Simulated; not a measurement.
Consider HfAl17N18 (cell with a defect).

Input

```
crystal:
  lattice:
    - [-4.6953054943, 2.7108358911, 5.0180193555]
    - [0.0, -5.4216717821, 5.0180193555]
    - [4.6953054943, 2.7108358911, 5.0180193555]
  atoms:
    - { symbol: Hf, position: [0.3886338706, 0.721967204, 0.3886338706], spin: 0.2 }
    - { symbol: Al, position: [0.721967204, 0.3886338706, 0.3886338706] }
    - { symbol: Al, position: [0.0553005373, 0.721967204, 0.721967204] }
    - { symbol: Al, position: [0.0553005373, 0.0553005373, 0.3886338706] }
    - { symbol: Al, position: [0.3886338706, 0.3886338706, 0.721967204] }
    - { symbol: Al, position: [0.721967204, 0.721967204, 0.0553005373] }
    - { symbol: Al, position: [0.721967204, 0.0553005373, 0.721967204] }
    - { symbol: Al, position: [0.0553005373, 0.3886338706, 0.0553005373] }
    - { symbol: Al, position: [0.3886338706, 0.0553005373, 0.0553005373] }
    - { symbol: Al, position: [0.7775227595, 0.7775227595, 0.4441894262] }
    - { symbol: Al, position: [0.1108560929, 0.4441894262, 0.4441894262] }
    - { symbol: Al, position: [0.4441894262, 0.7775227595, 0.7775227595] }
    - { symbol: Al, position: [0.4441894262, 0.1108560929, 0.4441894262] }
    - { symbol: Al, position: [0.7775227595, 0.4441894262, 0.7775227595] }
    - { symbol: Al, position: [0.1108560929, 0.7775227595, 0.1108560929] }
    - { symbol: Al, position: [0.1108560929, 0.1108560929, 0.7775227595] }
    - { symbol: Al, position: [0.4441894262, 0.4441894262, 0.1108560929] }
    - { symbol: Al, position: [0.7775227595, 0.1108560929, 0.1108560929] }
    - { symbol: "N", position: [0.5158105738, 0.8491439071, 0.5158105738], spin: 0.2 }
    - { symbol: "N", position: [0.8491439071, 0.5158105738, 0.5158105738] }
    - { symbol: "N", position: [0.1824772405, 0.8491439071, 0.8491439071] }
    - { symbol: "N", position: [0.1824772405, 0.1824772405, 0.5158105738] }
    - { symbol: "N", position: [0.5158105738, 0.5158105738, 0.8491439071] }
    - { symbol: "N", position: [0.8491439071, 0.8491439071, 0.1824772405] }
    - { symbol: "N", position: [0.8491439071, 0.1824772405, 0.8491439071] }
    - { symbol: "N", position: [0.1824772405, 0.5158105738, 0.1824772405] }
    - { symbol: "N", position: [0.5158105738, 0.1824772405, 0.1824772405] }
    - { symbol: "N", position: [0.5713661294, 0.5713661294, 0.238032796], spin: 0.2 }
    - { symbol: "N", position: [0.9046994627, 0.238032796, 0.238032796] }
    - { symbol: "N", position: [0.238032796, 0.5713661294, 0.5713661294], spin: 0.2 }
    - { symbol: "N", position: [0.238032796, 0.9046994627, 0.238032796], spin: 0.2 }
    - { symbol: "N", position: [0.5713661294, 0.238032796, 0.5713661294] }
    - { symbol: "N", position: [0.9046994627, 0.5713661294, 0.9046994627] }
    - { symbol: "N", position: [0.9046994627, 0.9046994627, 0.5713661294] }
    - { symbol: "N", position: [0.238032796, 0.238032796, 0.9046994627] }
    - { symbol: "N", position: [0.5713661294, 0.9046994627, 0.9046994627] }
  host:
    lattice:
      - [3.1302036629, 0.0, 0.0]
      - [-1.5651018314, 2.7108358911, 0.0]
      - [0.0, 0.0, 5.0180193555]
    atoms:
      - { symbol: Al, position: [0.6666666667, 0.3333333333, 0.4992349453] }
      - { symbol: Al, position: [0.3333333333, 0.6666666667, 0.9992349453] }
      - { symbol: "N", position: [0.6666666667, 0.3333333333, 0.8807650547] }
      - { symbol: "N", position: [0.3333333333, 0.6666666667, 0.3807650547] }
basis:
  ecutwfc: 420
  xc_grid: 2
kpoints:
  mp_grid: { grid: [2, 2, 2], shift: [0.5, 0.5, 0.5] }
hamiltonian:
  xc: pbe
scf:
  occupations: { method: gaussian, width: 0.02 }
  lower_state_search: "off"
output:
  forces: true
  stress: false
  eigenvalues: true
  populations: true
  charged_corrections:
    defect_position: [0.38863387, 0.7219672, 0.38863387]
    epsilon: [[8.2877, 0.0, 0.0], [0.0, 8.2877, 0.0], [0.0, 0.0, 9.8361]]
  write_density: true
  write_potential: true
  elf: true
  volumetric_format: npy
magnetization:
  spin_polarized: true
relax:
  adjacent_minimum: "off"
  f_tol: 0.03
  max_steps: 40
```

Run with:

```sh
dft run input.yaml --threads 8 --pin off --max-ram 16384MiB --backend cpu --events-out ev --progress --plain --runs-dir out
```

The fields are those of the relaxed geometry.

The SCF solution may not be the lowest one; spin-polarised.

Level of theory: DFT PBE, scalar-relativistic, plane waves, PAW.

### What can the converged valence pseudo-density and electron localisation function tell about the bonding?

Al–N (1.90 Å): ρ at the midpoint is about 0.67 e/Å³; the ELF peaks at about 0.90 between the atoms.
Hf–N (2.05 Å): ρ at the midpoint is about 0.92 e/Å³; the ELF peaks at about 0.80 in the valence shell of N, 0.6 Å from its nucleus, and is about 0.25 at the midpoint: no shared electron pair shows on this line.
Al–N (1.92 Å): ρ at the midpoint is about 0.65 e/Å³; the ELF peaks at about 0.90 between the atoms.
Al–N (1.96 Å): ρ at the midpoint is about 0.59 e/Å³; the ELF peaks at about 0.90 in the valence shell of N, 0.8 Å from its nucleus, and is about 0.85 at the midpoint.

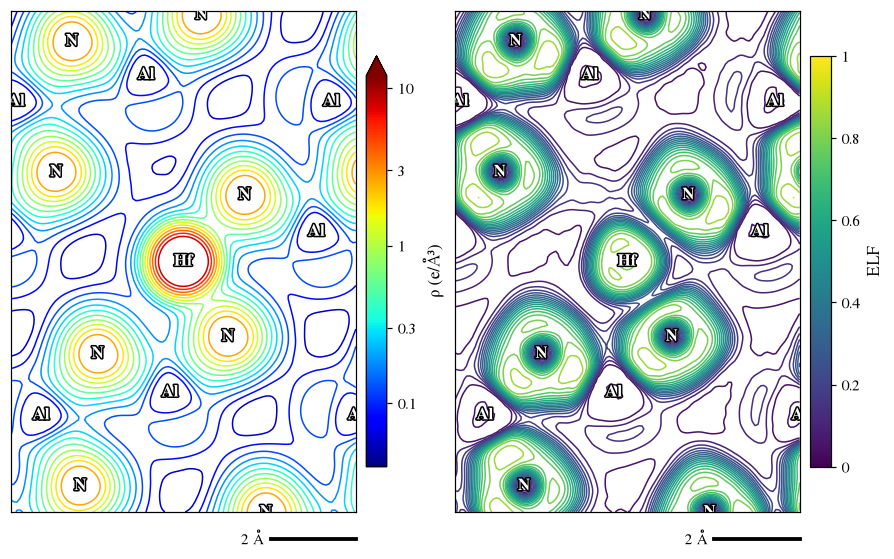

Computed valence pseudo-density and electron localisation function on the (011̄) plane of the calculation cell, in this order. 

The density is the valence pseudo-density of a PAW calculation; it isn't the true density close to the nuclei.

Cost: the PBE relaxation behind this (36 atoms in its input) took 41 s on 8 threads of Intel Xeon Platinum 8488C (Sapphire Rapids), with a peak memory of 1.5 GiB. The machine was shared with other jobs. The program was a development build.
